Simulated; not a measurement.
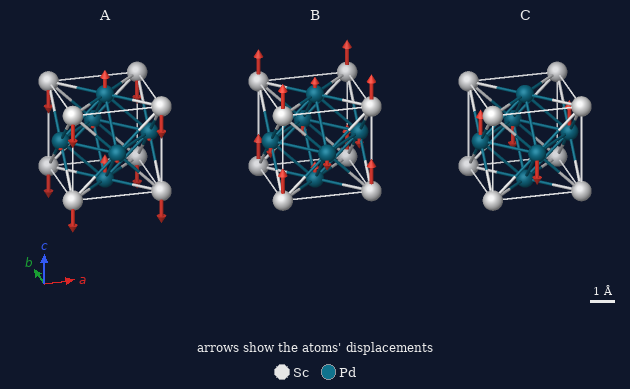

Modes of a crystal of ScPd₃ at 0.98 times its rest volume, space group Pm-3m (No. 221), at the zone centre (one member of each degenerate set). The red arrows give the relative displacements of the atoms. A ball-and-stick model of the cell of the calculation, seen from a free direction.

Method: DFT LDA, scalar-relativistic, plane waves, PAW.

The frequencies depend somewhat on the k-mesh and the smearing.

### Give the symmetry species and the selection rules of each.

A is T₁u, infrared-active by symmetry (181 cm⁻¹). B is T₁u, infrared-active by symmetry (235 cm⁻¹). C is T₂u, silent by symmetry (neither infrared- nor Raman-active) (152 cm⁻¹). The crystal has a centre of inversion, so no mode is both. In a metal the free carriers screen the infrared response.

Timing: the LDA phonon run behind this needed 5.7 min of wall time on one thread of Arm Neoverse V1, with a peak memory of 2.2 GiB. The host was shared, so the time is rough. The program was a development build.
